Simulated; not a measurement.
**AlGa3N4: single-point calculation**

- system: AlGa3N4 (8 atoms in the cell)
- method: DFT PBEsol, scalar-relativistic, plane waves, PAW, no spin polarisation

The structure derives from a Materials Project entry. It belongs to a series of runs on one base structure; here: mode 4 (188.4 1/cm) frozen in, largest displacement +0.125 A. Figures and captions count atoms from 1; the log counts them from 0 in places.

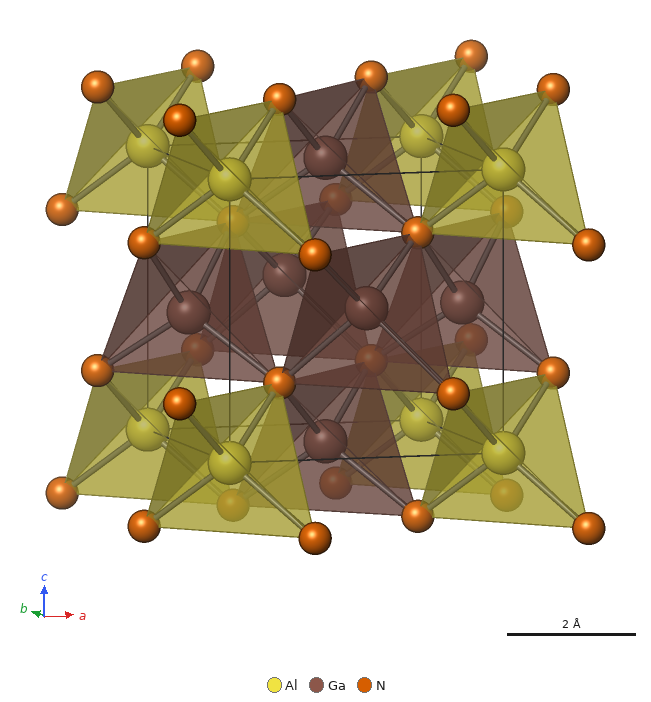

The structure (polyhedral view of the cell of the calculation, seen slightly off an axis; polyhedra are completed across the faces of the cell).

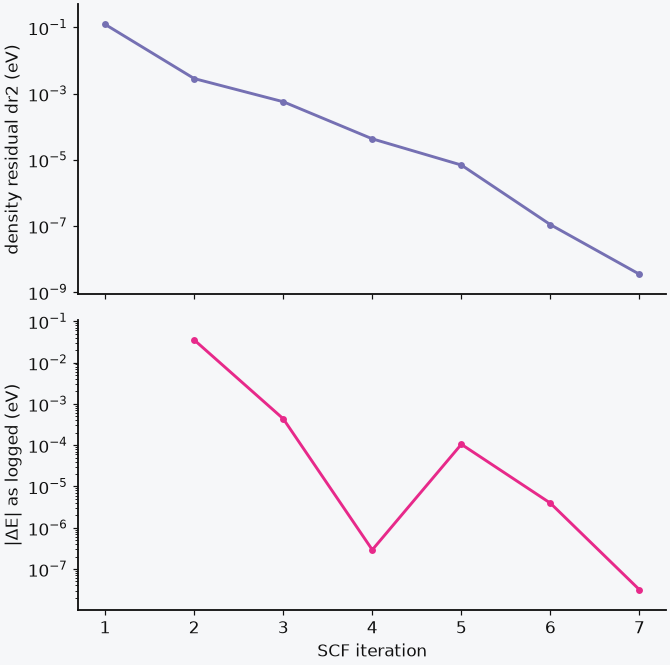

Convergence of the self-consistent field: density residual dr2 and size of the energy change against the SCF iteration. The residual falls at every step.

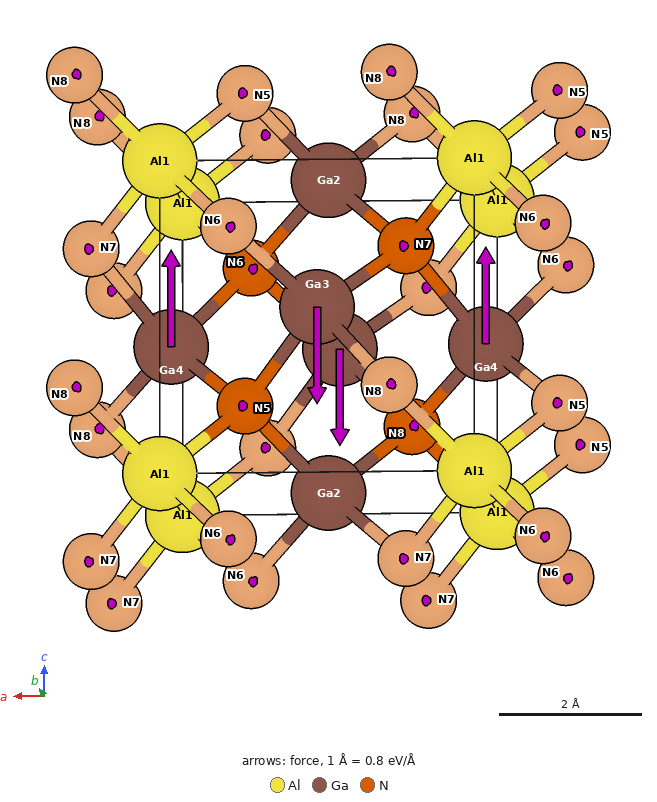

Forces on the atoms as pink arrows (ball-and-stick view of the cell of the calculation, seen at an oblique angle; neighbours outside the cell are drawn fainter; atoms are numbered from 1 in the order of the input). The largest act on Ga3, Ga4 (1.12 eV/Å). The geometry is not a stationary point of this energy.

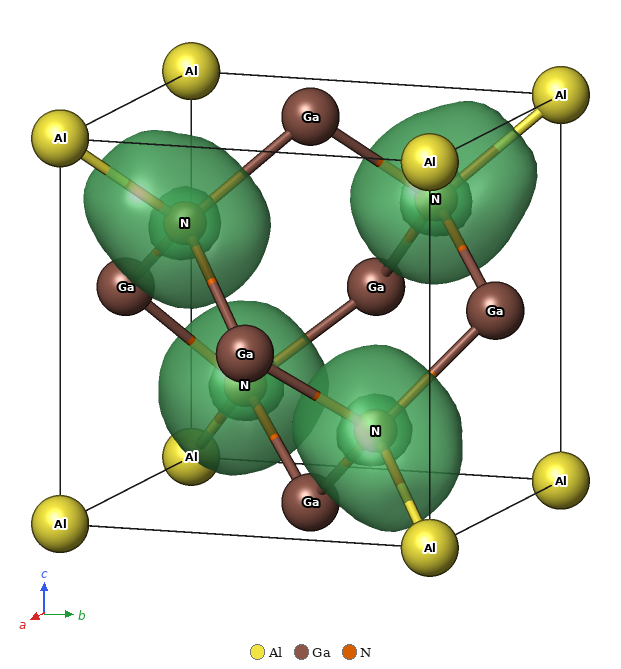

Isosurface of the electron localisation function at 0.65 (green), seen slightly off an axis. Only the valence region is drawn (cores and ρ < 0.01 e/Å³ removed). Sticks mark near contacts. The outline is the cell set on symmetry axes. Profiles from the grid: Al–N (1.90 Å): the ELF peaks at about 0.90 between the atoms, which marks a polar covalent bond. Ga–N (1.92 Å): the ELF is about 0.50 at the midpoint. In a PAW calculation such maps are meaningful between the atoms, not at the nuclei.

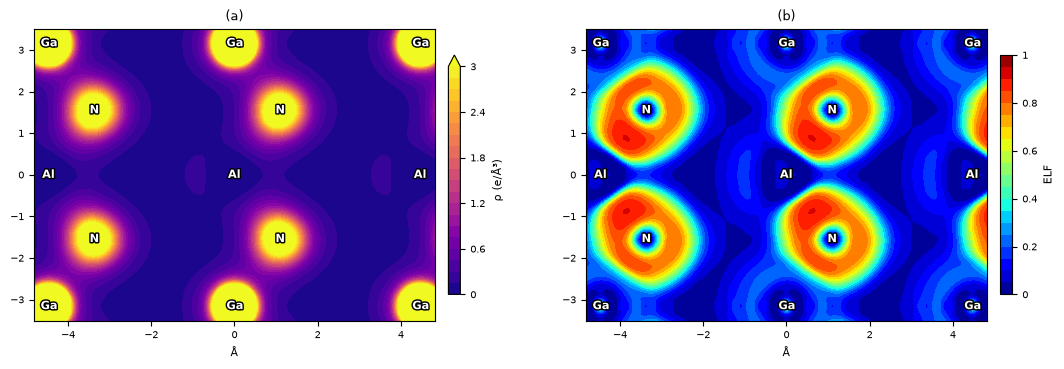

(a) valence charge density (pseudo); (b) ELF on the (11̄0) plane of the conventional cell. Ga–N (1.95 Å): ρ is about 0.74 e/Å³ halfway; the ELF is about 0.45 at the midpoint. The density dies away to nearly zero in the voids. The strong features right at Ga lie inside the PAW spheres (semicore, d or f shells) and say nothing about bonding.

The input that produced these results follows, with the program's output.

## Input
```yaml
crystal:
  lattice:
    - [4.4676279205, 0.0, 0.0]
    - [0.0, 4.4676279205, 0.0]
    - [0.0, 0.0, 4.4676279205]
  atoms:
    - { symbol: Al, position: [0.0, 0.0, 0.0] }
    - { symbol: Ga, position: [0.5, 0.5, 0.0] }
    - { symbol: Ga, position: [0.5, 0.0, 0.5279790534] }
    - { symbol: Ga, position: [0.0, 0.5, 0.4720209466] }
    - { symbol: "N", position: [0.7463815254, 0.7636803166, 0.244969079] }
    - { symbol: "N", position: [0.7636803166, 0.2536184746, 0.755030921] }
    - { symbol: "N", position: [0.2363196834, 0.7463815254, 0.755030921] }
    - { symbol: "N", position: [0.2536184746, 0.2363196834, 0.244969079] }
basis:
  ecutwfc: 420
kpoints:
  mp_grid: { grid: [6, 6, 6] }
hamiltonian:
  xc: pbesol
scf:
  occupations: { method: gaussian, width: 0.05 }
output:
  forces: true
  stress: true
  eigenvalues: true
  write_density: true
  write_potential: true
  elf: true
  volumetric_format: npy
```

Launch command:
```bash
dft run input.yaml --threads 2 --pin off --max-ram 5120MiB --backend cpu --events-out ev --progress --plain --runs-dir out
```

## Log
```
Engine: dft, aarch64-unknown-linux-gnu
Pseudopotentials: kind: paw
Pseudopotential: Al, paw, valence charge 3, recommended cutoff 420 eV (normal), Al.paw
Pseudopotential: Ga, paw, valence charge 13, recommended cutoff 420 eV (normal), Ga.paw
Pseudopotential: N, paw, valence charge 5, recommended cutoff 420 eV (normal), N.paw
Functional definition: PBEsol
  exchange = pbesol_x
  correlation = pbesol_c
Crystal: 8 atoms, lattice volume = 89.173 Å³
Basis set: ecut = 420 eV, 1743 PW (Γ), exchange–correlation on 60×60×60 points (8 copies of the dense FFT grid, shifted against one another)
Bands: 39, of which v1, the nominal top of the filled ones, is band 31 counted from 1 (30 counted from 0)
Symmetry: 4 space group operations
Space group: P-4 (ITA 81), of the structure as read, at distance tolerance 4.5e-5 Å
k-points: 44 of 216 (time reversal used)
Non-local potential: Al, projectors of the file, l = 0: 2, l = 1: 2, l = 2: 1
Non-local potential: Ga, projectors of the file, l = 0: 2, l = 1: 2, l = 2: 3, l = 3: 1
Non-local potential: N, projectors of the file, l = 0: 2, l = 1: 2, l = 2: 1
PAW form: soft (Blöchl's): semilocal exchange-correlation on the pseudo side does not see the compensation charge
PAW frozen core: Al, regenerated for the run's functional, and the local potential with it (the file was generated under x = pbe(κ = 0.804, μ = 0.2195149727645171), c = pbe(β = 0.06672455060314922))
PAW frozen core: Ga, regenerated for the run's functional, and the local potential with it (the file was generated under x = pbe(κ = 0.804, μ = 0.2195149727645171), c = pbe(β = 0.06672455060314922))
PAW frozen core: N, regenerated for the run's functional, and the local potential with it (the file was generated under x = pbe(κ = 0.804, μ = 0.2195149727645171), c = pbe(β = 0.06672455060314922))
PAW one-centre angular grid: Al, 110 points (default); XC on 64 Gauss nodes
PAW one-centre angular grid: Ga, 590 points (default); XC on 64 Gauss nodes
PAW one-centre angular grid: N, 110 points (default); XC on 64 Gauss nodes
Initial density: superposition of atomic densities (neutral atoms: chi_scale 0, normalization atom), corrected by the library's trained network
Initial wavefunctions: pseudopotential atomic-orbital guess
Functional: x = pbesol(κ = 0.804, μ = 0.12345679012345678), c = pbesol(β = 0.046)
SCF iter   1: F=—  HF=-13274.292498 eV  |F-HF|=—  |Δ(HF+E_count)|=         —  Δρ=1.19e-2  dr2=1.24e-1  ethr=1.77e-3  ⟨swp⟩=6.7  Hψ=7018  notcnv=0
preconditioner: auto → Resta (q_TF=auto, 2.568 Å⁻¹)  ε∞=4.7  [insulator: Δε(μ)=2.174 eV  Ē_g=16.057 eV  σ=0.050 eV  W_gap=1.00  n_scr=26 (ndim 8)  ℏωp=31.0 eV  f_vac=0.000  D(μ)=0.00/eV (n_scr^D=0)  ε∞_Penn≈4.7]
SCF iter   2: F=—  HF=-13274.257162 eV  |F-HF|=—  |Δ(HF+E_count)|=   3.53e-2  Δρ=1.83e-3  dr2=2.85e-3  ethr=2.01e-4  ⟨swp⟩=2.0  Hψ=2660  notcnv=0  defer=149
SCF iter   3: F=—  HF=-13274.256727 eV  |F-HF|=—  |Δ(HF+E_count)|=   4.35e-4  Δρ=8.69e-4  dr2=5.68e-4  ethr=4.59e-6  ⟨swp⟩=2.8  Hψ=2985  notcnv=0  defer=149
SCF iter   4: F=—  HF=-13274.256727 eV  |F-HF|=—  |Δ(HF+E_count)|=   2.92e-7  Δρ=2.30e-4  dr2=4.29e-5  ethr=9.16e-7  ⟨swp⟩=2.0  Hψ=2639  notcnv=0  defer=149
SCF iter   5: F=—  HF=-13274.256622 eV  |F-HF|=—  |Δ(HF+E_count)|=   1.05e-4  Δρ=1.11e-4  dr2=6.92e-6  ethr=6.92e-8  ⟨swp⟩=2.0  Hψ=2925  notcnv=0  defer=149
SCF iter   6: F=—  HF=-13274.256626 eV  |F-HF|=—  |Δ(HF+E_count)|=   3.94e-6  Δρ=1.29e-5  dr2=1.09e-7  ethr=1.12e-8  ⟨swp⟩=2.9  Hψ=3153  notcnv=0  defer=149
SCF iter   7: F=-13274.256626 eV  HF=-13274.256626 eV  |F-HF|=3.35e-9  |Δ(HF+E_count)|=   3.15e-8  Δρ=2.53e-6  dr2=3.45e-9  ethr=1.61e-10  ⟨swp⟩=12.2  Hψ=10559  notcnv=0
SCF 1 converged in 7 iterations: F = -13274.256626 eV  dr2 = 3.45e-9
  greatest PAW one-centre occupation: 0.995 electrons in one spin orbital (limit 2), on the Ga atom at site 3 (counted from 0), in its partial waves of l = 2
SCF converged after 7 iterations
Free energy (F): -13274.256626 eV
Harris-Foulkes:  -13274.256626 eV  (|F-HF|=3.35e-9)
Internal energy: -13274.256626 eV  (E = F + TS)
E sigma→0 (E₀):  -13274.256626 eV
Fermi energy:    10.031928 eV
--- Per-component energies (eV) ---
  E_band       = -19.600994
  E_kinetic    = 898.203969
  E_local      = -6502.642895  (includes V_loc(G=0)·N_el)
  E_nonlocal   = 1481.970913
  E_hartree    = 2972.898649
  E_xc         = -483.652702
  E_vxc        = -508.900365  (∫ρ·V_xc dr)
  E_paw        = -6805.285253  (= ΣΔE_a)
  E_vpaw       = -1334.030226  (= ΣTr[D̂ρ^β])
  E_aug_tail   = 0.000135  (compensation charges beyond the density's cutoff)
  E_ewald      = -4838.469909
  E_core_change = 2.720468  (= ΣΔE_core)
  E_smearing   = -0.000000  (= −TS)
  E_closure    = -0.000000  (closes the sum)
  Σ components = -13274.256626   (vs F -13274.256626, Δ=0.00e0)
--- Forces (eV/Å), atoms counted from 1 ---
  atom   1  Al    -0.00000000     0.00000000     0.00000000
  atom   2  Ga    -0.00000000     0.00000000     0.00000000
  atom   3  Ga    -0.00000000     0.00000000    -1.12007577
  atom   4  Ga    -0.00000000     0.00000000     1.12007577
  atom   5  N      0.08319889    -0.07453309     0.01910336
  atom   6  N     -0.07453309    -0.08319889    -0.01910336
  atom   7  N      0.07453309     0.08319889    -0.01910336
  atom   8  N     -0.08319889     0.07453309     0.01910336
  max |Σ_I F_I| component: 4.16e-17 eV/Å
--- Stress (GPa, compression-positive) ---
        0.081248       0.000025       0.000000
       -0.000025       0.081248      -0.000000
        0.000000      -0.000000      -0.601433
  P = ⅓ Tr σ = -0.1463 GPa (-1.463 kbar)
--- Band table (eV; the first three rows and the last of 44) ---
  k-point 0: bands = ["-6.7783", "-5.5407", "-5.5134", "-5.5134", "-4.3047", "-4.2850", "-4.2850", "-4.2777", "-4.2082", "-4.2024", "-4.0732", "-4.0629", "-4.0629", "-4.0407", "-4.0243", "-3.9786", "-2.5573", "-2.5573", "-2.5194", "2.8202", "2.8270", "3.6272", "6.4238", "6.4238", "6.4431", "6.4477", "6.4714", "6.4714", "8.9008", "8.9016", "8.9016", "11.1612", "12.1881", "12.1881", "12.1983", "15.3099", "15.3223", "17.2816", "19.4888"]
  k-point 1: bands = ["-6.6671", "-5.5744", "-5.5150", "-5.5150", "-4.2977", "-4.2828", "-4.2828", "-4.2559", "-4.2050", "-4.1849", "-4.0928", "-4.0928", "-4.0734", "-4.0476", "-4.0285", "-3.9875", "-2.8148", "-2.4984", "-2.4984", "2.9285", "3.1315", "3.8239", "6.1251", "6.1733", "6.1733", "6.2219", "6.5784", "6.5784", "8.1799", "8.7149", "8.7149", "11.9094", "12.5149", "12.7809", "12.7809", "15.5182", "15.8294", "17.5613", "18.9960"]
  k-point 2: bands = ["-6.3704", "-5.7018", "-5.5182", "-5.5182", "-4.2719", "-4.2719", "-4.2675", "-4.2160", "-4.1780", "-4.1547", "-4.1547", "-4.1443", "-4.0743", "-4.0660", "-4.0248", "-4.0082", "-3.4058", "-2.3826", "-2.3826", "3.2341", "3.5913", "4.5155", "5.4584", "5.6953", "5.6953", "5.7504", "6.9689", "6.9689", "6.9900", "8.2182", "8.2182", "13.0663", "13.3096", "14.1152", "14.1152", "15.9904", "16.9211", "17.5398", "18.6902"]
  k-point 43: bands = ["-5.8501", "-5.6760", "-5.6760", "-5.6503", "-4.2967", "-4.2891", "-4.2891", "-4.2253", "-4.2090", "-4.1120", "-4.1120", "-4.0935", "-4.0142", "-4.0142", "-3.9954", "-3.1070", "-3.0754", "-3.0754", "-2.6371", "1.9593", "1.9593", "1.9690", "2.5867", "7.9096", "7.9150", "7.9150", "8.1488", "8.1717", "8.2317", "8.2317", "8.2469", "13.7681", "13.7681", "13.8218", "15.0798", "17.6551", "17.6979", "17.6979", "18.0803"]
```

## Summary

- outcome: converged
- space group (tolerance 0.01 Å): P-4 (81)
- electrons treated: 62
- free energy: −13274.2566 eV
- Fermi energy: 10.032 eV
- gap on the k-point mesh: 2.26 eV
- pressure: −0.15 GPa
- largest force (length of the vector): 1.120 eV/Å
- hardware: 2 threads of Arm Neoverse V2, 128 GiB of memory available, shared host
- wall time: 9.6 s (CPU time 18 s)
- peak memory: 0.39 GiB
